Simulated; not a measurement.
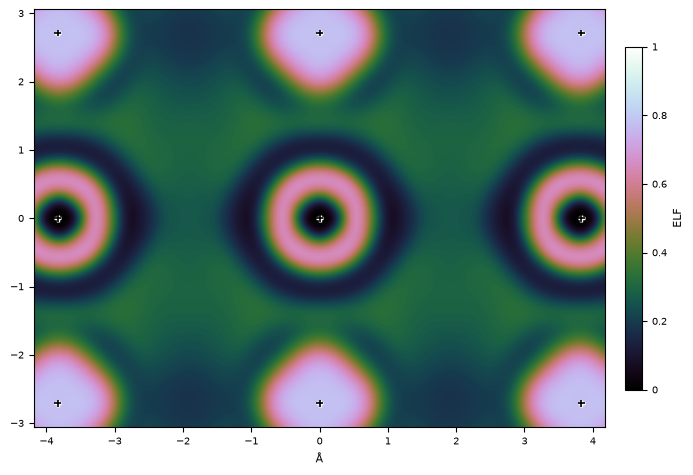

The electron localisation function on a plane through atoms (crosses mark nuclei in the plane).

Method: DFT, LDA, PAW with the program's default frozen-core files, scalar-relativistic.

Candidates:
A. TiRh₃, a = 3.83 Å, b = 3.83 Å, c = 3.83 Å, α = 90.00°, β = 90.00°, γ = 90.00°. Space group Pm-3m; computed pressure about −13 GPa in this cell; computed without spin polarisation.
B. WS₂, a = 3.15 Å, b = 3.15 Å, c = 18.43 Å, α = 90.00°, β = 90.00°, γ = 120.00°. Space group R3m; not relaxed (largest force 0.6 eV/Å).
C. TaAl₃, a = 5.46 Å, b = 5.41 Å, c = 5.04 Å, α = 90.00°, β = 122.01°, γ = 90.00°. Space group C2/m; changed on purpose from its base cell (equal xy, yz and zx shear strains of +1 %, PAW files); computed pressure about −5 GPa in this cell.

Which system is this?

Candidate A: TiRh₃ on the (110) plane of the conventional cell, which holds Ti and Rh. Ti–Rh (2.71 Å): the ELF is about 0.30 at the midpoint; no localised pair shows between them.

Run times: 3 timed runs behind this (inputs of 3 to 4 atoms) took 9 to 69 s of wall time each, on one thread of Arm Neoverse V1 or Arm Neoverse V2. The hosts were shared with other jobs. The program was a development build.
